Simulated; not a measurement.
Band-structure calculation of BaLa2In2O7 (part 2 of 2)

The same run, continued: BaLa2In2O7 (P4₂/mnm, 48 atoms in the cell); DFT LDA, scalar-relativistic, plane waves, PAW, no spin polarisation; cutoff 420 eV, 4×4×2 k-mesh, Gaussian smearing of 0.02 eV. The structure derives from an entry of the Crystallography Open Database.

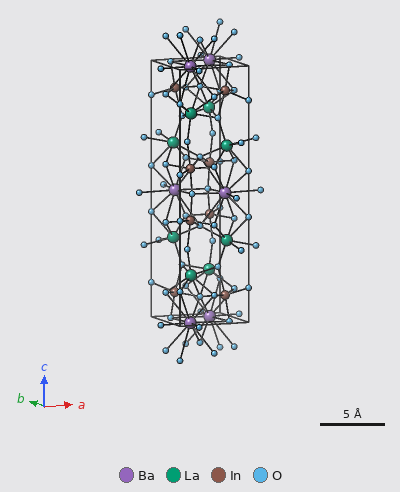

The structure as given in the input (ball-and-stick view of the cell of the calculation, seen slightly off an axis; bonded neighbours outside the cell are drawn too). An atom can appear more than once, as a periodic image.

**Output, continued**
```
  k-point 2: bands = ["-19.9796", "-19.9795", "-19.8940", "-19.8939", "-19.8590", "-19.8589", "-19.8523", "-19.8522", "-15.3281", "-15.3281", ... 110 levels left out ..., "5.2089", "5.2409", "5.5907", "5.6197", "6.3691", "6.4268", "6.5379", "6.5916", "6.5941", "6.6246", "6.9309", "7.0420", "7.0505", "7.1839", "7.3559", "7.3580", "7.3837", "7.4259", "7.5097", "7.6502", "7.8127", "7.8412", "7.9221", "7.9538", "7.9605", "8.0157", "8.0273", "8.0426", "8.1105",
      "8.1131", "8.1201", "8.1217", "8.1678", "8.2325", "8.2493", "8.3475", "8.3516", "8.3791", "8.3811", "8.4168", "8.4288", "8.4464", "8.4955", "8.5125", "8.5365", "8.5447", "8.5698", "8.6306", "8.6763", "8.7285", "8.7537", "8.8089", "8.8615", "8.8895", "9.0010", "9.0039", "9.0261", "9.0329", "9.0463", "9.0986", "9.1220", "9.1299", "9.2172", "9.2271", "9.2439", "9.2693", "9.3115", "9.3225", "9.3624",
      "9.3797", "9.3841", "9.4762", "9.4967", "9.5052", "9.5408", "9.5609", "9.5937", "9.6452", "9.6454", "9.6805", "13.3912", "13.5773", "13.8403", "13.8504", "14.0833", "14.0839", "14.2430", "14.3776", "14.3903", "14.4155", "14.5816", "14.6380", "14.6703", "14.6808", "14.6948", "14.7086", "14.7295", "14.7308", "14.7611", "14.7613", "14.7779", "14.8006", "14.8128", "14.8279", "14.8302", "14.8392", "14.8474", "14.8591", "14.8695",
      "14.8886", "14.8970", "14.9013", "14.9030", "14.9147", "14.9377", "14.9405", "14.9429", "14.9437", "14.9755", "14.9784", "14.9837", "15.0116", "15.0129", "15.0213", "15.0536", "15.0570", "15.0750", "15.0811", "15.0864", "15.0923", "15.0956", "15.1020", "15.1138", "15.1525", "15.1587", "15.1774", "15.1798", "15.1925", "15.1982", "15.2257", "15.2674", "15.2815", "15.3202", "15.3437", "15.3904", "15.4167", "15.4185", "15.5310", "15.5766",
      "15.6318", "15.6453", "15.6918", "15.7817", "15.8365", "15.8952", "15.9879", "16.0796", "16.1132", "16.1602", "16.6092", "16.6358", "16.7156", "16.7634", "16.8055", "16.8233", "16.9063", "16.9463", "16.9483", "16.9513", "17.0297", "17.1117", "17.1545", "17.2394", "17.2597", "17.2723", "17.3854", "17.3916", "17.4141", "17.6410", "17.6825", "17.6916", "17.6952", "17.8271", "17.9051", "17.9258", "18.0244", "18.0757", "18.1011", "18.1203",
      "18.1237", "18.1725", "18.2583", "18.2726", "18.3138", "18.3461", "18.3945", "18.4481", "18.5499", "18.5533", "18.6851"]
  k-point 11: bands = ["-19.9107", "-19.9107", "-19.9106", "-19.9106", "-19.8798", "-19.8798", "-19.8797", "-19.8797", "-15.2924", "-15.2924", ... 110 levels left out ..., "5.6493", "5.6493", "6.0511", "6.0511", "6.0992", "6.0992", "6.2199", "6.2199", "6.3411", "6.3411", "6.4649", "6.4649", "6.7727", "6.7727", "7.0074", "7.0074", "7.0734", "7.0734", "7.1333", "7.1333", "7.3094", "7.3094", "7.3512", "7.3512", "7.6593", "7.6593", "7.6892", "7.6892", "7.7359",
      "7.7359", "7.7603", "7.7603", "7.7786", "7.7786", "7.9392", "7.9392", "7.9896", "7.9896", "8.1464", "8.1464", "8.2595", "8.2595", "8.2663", "8.2663", "8.5288", "8.5288", "8.5493", "8.5493", "8.6571", "8.6571", "8.6678", "8.6678", "8.7170", "8.7170", "8.7717", "8.7717", "8.7884", "8.7884", "9.0560", "9.0560", "9.0829", "9.0829", "9.1769", "9.1769", "9.2869", "9.2869", "9.2985", "9.2985", "9.3264",
      "9.3264", "9.4308", "9.4308", "9.4590", "9.4590", "9.4739", "9.4739", "9.6277", "9.6277", "9.6420", "9.6420", "14.3132", "14.3132", "14.3187", "14.3187", "14.4611", "14.4611", "14.5995", "14.5995", "14.6585", "14.6585", "14.7689", "14.7689", "14.7948", "14.7948", "14.8330", "14.8330", "14.8363", "14.8363", "14.8459", "14.8459", "14.8498", "14.8498", "14.8633", "14.8633", "14.8774", "14.8774", "14.8991", "14.8991", "14.9254",
      "14.9254", "14.9491", "14.9491", "14.9495", "14.9495", "14.9604", "14.9604", "14.9771", "14.9771", "14.9861", "14.9861", "15.0667", "15.0667", "15.0678", "15.0678", "15.0685", "15.0685", "15.0707", "15.0707", "15.1000", "15.1000", "15.1058", "15.1058", "15.1697", "15.1697", "15.1775", "15.1775", "15.5485", "15.5485", "15.6462", "15.6462", "15.6912", "15.6912", "15.7838", "15.7838", "15.8728", "15.8728", "15.9985", "15.9985", "16.0552",
      "16.0552", "16.0600", "16.0600", "16.2848", "16.2848", "16.3036", "16.3036", "16.3129", "16.3129", "16.4975", "16.4975", "16.7193", "16.7193", "16.8406", "16.8406", "16.9035", "16.9035", "16.9826", "16.9826", "17.1691", "17.1691", "17.2878", "17.2878", "17.3008", "17.3008", "17.3285", "17.3285", "17.6239", "17.6239", "17.7776", "17.7776", "17.8339", "17.8339", "17.8626", "17.8626", "17.9890", "17.9890", "18.2385", "18.2385", "18.3677",
      "18.3677", "18.4554", "18.4554", "18.5791", "18.5791", "18.6966", "18.6966", "18.7578", "18.7578", "18.8843", "18.8843"]
--- Löwdin populations: 48 sites ---
  site symbol       q [e]
     0     Ba      8.0437
     1     Ba      8.0437
     2     Ba      8.0437
     3     Ba      8.0437
     4     La     10.0984
     5     La     10.0984
     6     La     10.0984
     7     La     10.0984
     8     La     10.0984
     9     La     10.0984
    10     La     10.0984
    11     La     10.0984
    12     In     12.0891
    13     In     12.0891
    14     In     12.0891
    15     In     12.0891
    16     In     12.0891
    17     In     12.0891
    18     In     12.0891
    19     In     12.0891
    20      O      6.6838
    21      O      6.6838
    22      O      6.6838
    23      O      6.6838
    24      O      6.5531
    25      O      6.5531
    26      O      6.5531
    27      O      6.5531
    28      O      6.5531
    29      O      6.5531
    30      O      6.5531
    31      O      6.5531
    32      O      6.8339
    33      O      6.8339
    34      O      6.8339
    35      O      6.8339
    36      O      6.7257
    37      O      6.7257
    38      O      6.7257
    39      O      6.7257
    40      O      6.7257
    41      O      6.7257
    42      O      6.7257
    43      O      6.7257
    44      O      6.9452
    45      O      6.9452
    46      O      6.9452
    47      O      6.9452
  spilling = 0.005606 (of n_electrons = 400.000000)
```

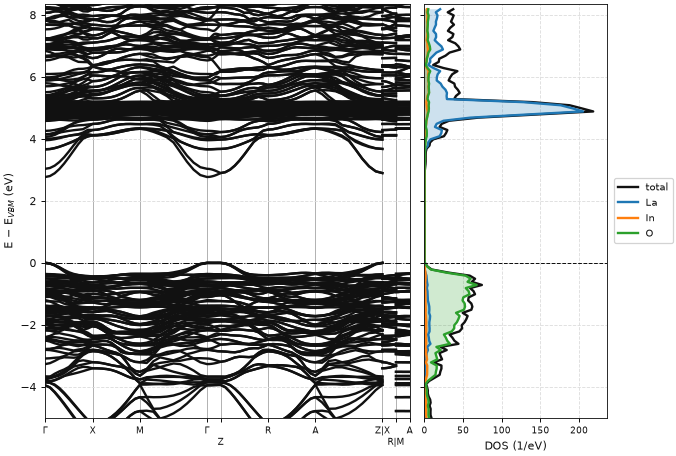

Band structure along Γ–X–M–Γ–Z–R–A–Z|X–R|M–A and density of states (projected on Löwdin-orthogonalised atomic shells), with energies from the valence-band top. There is a gap of 2.77 eV on this path, direct, at Γ.

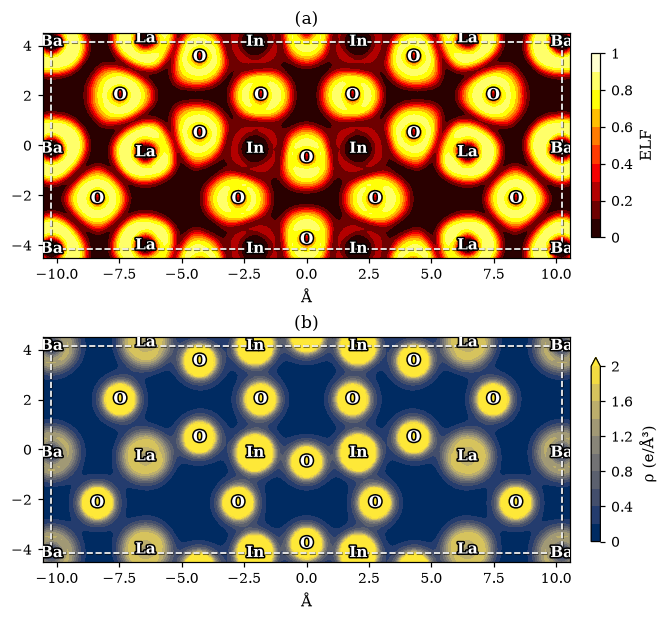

(a) ELF; (b) valence charge density (pseudo) on the (11̄0) plane of the conventional cell. Atoms in the plane: Ba, La, In and O. In–O (2.12 Å): ρ is about 0.57 e/Å³ halfway; the ELF is about 0.15 at the midpoint. La–O (2.29 Å): ρ at the midpoint is about 0.59 e/Å³; the ELF is about 0.30 at the midpoint. In–O (2.15 Å): the density is about 0.53 e/Å³ at the midpoint; the ELF peaks at about 0.80 in the valence shell of O, 0.6 Å from its nucleus, and drops to about 0.15 between the two atoms. In–O (2.31 Å): ρ at the midpoint is about 0.39 e/Å³; the ELF peaks at about 0.80 in the valence shell of O, 0.6 Å from its nucleus, and drops to about 0.15 between the two atoms. Away from the nuclei the density in this plane falls to 0.03 e/Å³ at its lowest. The strong features right at Ba and La lie inside the PAW spheres (semicore, d or f shells) and say nothing about bonding. The plotted fields are those of the smooth pseudo-waves, so they aren't physical inside the PAW spheres.

This output came from the following input.

**Input**
```yaml
crystal:
  lattice:
    - [5.865028736, 0.0, 0.0]
    - [0.0, 5.865028736, 0.0]
    - [0.0, 0.0, 20.4392125076]
  atoms:
    - { symbol: Ba, position: [0.2580258239, 0.2580258239, 0.0] }
    - { symbol: Ba, position: [0.2419741761, 0.7580258239, 0.5] }
    - { symbol: Ba, position: [0.7419741761, 0.7419741761, 0.0] }
    - { symbol: Ba, position: [0.7580258239, 0.2419741761, 0.5] }
    - { symbol: La, position: [0.2751409926, 0.2751409926, 0.1844166894] }
    - { symbol: La, position: [0.2248590074, 0.7751409926, 0.6844166894] }
    - { symbol: La, position: [0.7248590074, 0.7248590074, 0.1844166894] }
    - { symbol: La, position: [0.7751409926, 0.2248590074, 0.6844166894] }
    - { symbol: La, position: [0.7751409926, 0.2248590074, 0.3155833106] }
    - { symbol: La, position: [0.7248590074, 0.7248590074, 0.8155833106] }
    - { symbol: La, position: [0.2248590074, 0.7751409926, 0.3155833106] }
    - { symbol: La, position: [0.2751409926, 0.2751409926, 0.8155833106] }
    - { symbol: In, position: [0.2583346192, 0.2583346192, 0.398878531] }
    - { symbol: In, position: [0.2416653808, 0.7583346192, 0.898878531] }
    - { symbol: In, position: [0.7416653808, 0.7416653808, 0.398878531] }
    - { symbol: In, position: [0.7583346192, 0.2416653808, 0.898878531] }
    - { symbol: In, position: [0.7583346192, 0.2416653808, 0.101121469] }
    - { symbol: In, position: [0.7416653808, 0.7416653808, 0.601121469] }
    - { symbol: In, position: [0.2416653808, 0.7583346192, 0.101121469] }
    - { symbol: In, position: [0.2583346192, 0.2583346192, 0.601121469] }
    - { symbol: O, position: [0.0, 0.0, 0.1343017196] }
    - { symbol: O, position: [0.5, 0.5, 0.6343017196] }
    - { symbol: O, position: [0.5, 0.5, 0.3656982804] }
    - { symbol: O, position: [0.0, 0.0, 0.8656982804] }
    - { symbol: O, position: [0.1843405228, 0.1843405228, 0.2901460503] }
    - { symbol: O, position: [0.3156594772, 0.6843405228, 0.7901460503] }
    - { symbol: O, position: [0.8156594772, 0.8156594772, 0.2901460503] }
    - { symbol: O, position: [0.6843405228, 0.3156594772, 0.7901460503] }
    - { symbol: O, position: [0.6843405228, 0.3156594772, 0.2098539497] }
    - { symbol: O, position: [0.8156594772, 0.8156594772, 0.7098539497] }
    - { symbol: O, position: [0.3156594772, 0.6843405228, 0.2098539497] }
    - { symbol: O, position: [0.1843405228, 0.1843405228, 0.7098539497] }
    - { symbol: O, position: [0.0, 0.0, 0.4101017472] }
    - { symbol: O, position: [0.5, 0.5, 0.9101017472] }
    - { symbol: O, position: [0.5, 0.5, 0.0898982528] }
    - { symbol: O, position: [0.0, 0.0, 0.5898982528] }
    - { symbol: O, position: [0.0, 0.5, 0.1133713652] }
    - { symbol: O, position: [0.0, 0.5, 0.6133713652] }
    - { symbol: O, position: [0.5, 0.0, 0.3866286348] }
    - { symbol: O, position: [0.5, 0.0, 0.8866286348] }
    - { symbol: O, position: [0.0, 0.5, 0.8866286348] }
    - { symbol: O, position: [0.0, 0.5, 0.3866286348] }
    - { symbol: O, position: [0.5, 0.0, 0.6133713652] }
    - { symbol: O, position: [0.5, 0.0, 0.1133713652] }
    - { symbol: O, position: [0.8027303064, 0.1972696936, 0.0] }
    - { symbol: O, position: [0.3027303064, 0.3027303064, 0.5] }
    - { symbol: O, position: [0.1972696936, 0.8027303064, 0.0] }
    - { symbol: O, position: [0.6972696936, 0.6972696936, 0.5] }
basis:
  ecutwfc: 420
kpoints:
  mp_grid: { grid: [4, 4, 2] }
  band_path:
    path:
      - [[0.0, 0.0, 0.0], [0.0, 0.5, 0.0], [0.5, 0.5, 0.0], [0.0, 0.0, 0.0], [0.0, 0.0, 0.5], [0.0, 0.5, 0.5], [0.5, 0.5, 0.5], [0.0, 0.0, 0.5]]
      - [[0.0, 0.5, 0.0], [0.0, 0.5, 0.5]]
      - [[0.5, 0.5, 0.0], [0.5, 0.5, 0.5]]
    npoints: 10
hamiltonian:
  xc: lda
scf:
  occupations: { method: gaussian, width: 0.02 }
  n_extra_bands: 120
output:
  forces: true
  stress: true
  eigenvalues: true
  populations: true
  dos: { projected: true, de: 0.02, nscf_kmesh: { grid: [6, 6, 3] } }
  bader: false
  write_density: true
  write_potential: true
  elf: true
  volumetric_format: npy
```

Command:
```bash
dft run input.yaml --threads 8 --pin off --max-ram 22528MiB --backend cpu --events-out ev --progress --plain --runs-dir out
```

**Summary**

```tsv
quantity	value
outcome	converged
space group (tolerance 0.01 Å)	P4₂/mnm (136)
electrons treated	400
free energy	−130987.4033 eV
Fermi energy	11.370 eV
gap on the k-point mesh	2.77 eV
gap on the band path	2.77 eV
pressure	−0.01 GPa
largest force (length of the vector)	0.001 eV/Å
hardware	8 threads of Intel Xeon @ 2.50GHz (Skylake/Cascade Lake), 189 GiB of memory available, shared host
wall time	6.3 min (CPU time 49 min)
peak memory	16 GiB
```
